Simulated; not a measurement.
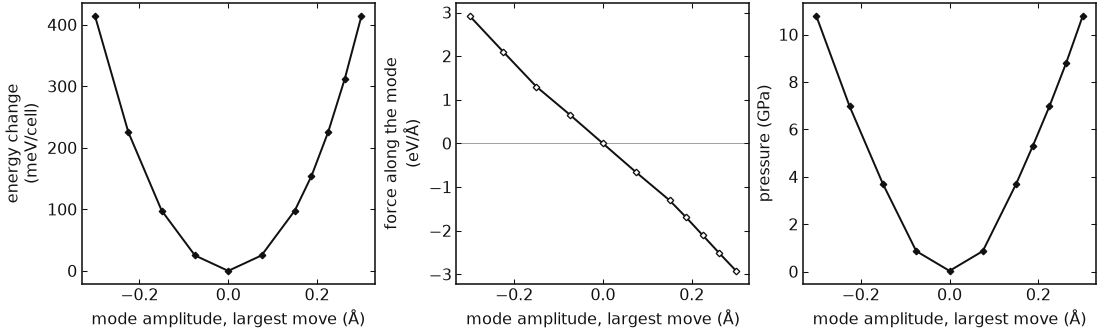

Plotted: energy change, force along the mode and pressure against mode amplitude for Ti₂O, space group P-3m1 (No. 164).

The given structure:
```
CELL_PARAMETERS angstrom
2.96881 0.00000 0.00000
-1.48441 2.57107 0.00000
0.00000 0.00000 4.88874
ATOMIC_POSITIONS crystal
Ti 0.66667 0.33333 0.27076
Ti 0.33333 0.66667 0.72924
O 0.00000 0.00000 0.00000
```

Displacement pattern for amplitude 1 (x, y, z for each atom, in the order of the cell):
| atom | x | y | z |
| --- | --- | --- | --- |
| Ti1 | −0.17 | 0.00 | 0.00 |
| Ti2 | −0.17 | 0.00 | 0.00 |
| O3 | 1.00 | 0.00 | 0.00 |

Calculation: a normal mode of the cell frozen into a crystal at growing amplitude, by plane-wave density functional theory with PAW datasets, free energies less that of the undisturbed cell, pressure positive in compression; scalar-relativistic. Level: r2SCAN+U, no spin polarisation.

wave cutoff 500 eV; k mesh 18×18×10; occupations Gaussian; smearing width 0.15 eV; k shift (0, 0, 0) (mesh steps); start relaxed.

The points at mode amplitude −0.225, −0.075, 0.15 and 0.3 follow from computed ones by symmetry.

Q: Does the undistorted structure sit at the bottom of the curve?

A: Yes: the energy rises on both sides of the starting structure, which is therefore a minimum along this path.

Q: Read off the course of the force along the mode.

A: It falls from 2.92 eV/Å at mode amplitude −0.3000 Å to −2.92 eV/Å at 0.3000 Å, and changes sign near 0.000 Å.

Q: Read off the course of the pressure.

A: It goes from 10.8 GPa at mode amplitude −0.3000 Å to 10.8 GPa at 0.3000 Å, not monotonically, with a low of 0.0 GPa at 0.0000 Å.

Q: What does the calculation give for the phonon wavenumber?

A: 362 cm⁻¹.

Keep in mind: bands overlap; no spin polarisation, a magnetic state may lie lower.

Time and hardware: 7 of the runs behind this (r2SCAN+U single point; inputs of 3 atoms) took 24 to 60 s of wall time each (median 53 s), on 1 to 2 threads of Intel Xeon 6975P-C (Granite Rapids) or Intel Xeon Platinum 8559C (Emerald Rapids). Launch command of the longest: `dft run input.yaml --threads 2 --pin off --max-ram 5120MiB --backend cpu --events-out ev --progress --plain --runs-dir out`. The hosts were shared, so the times are rough. The program was a development build.
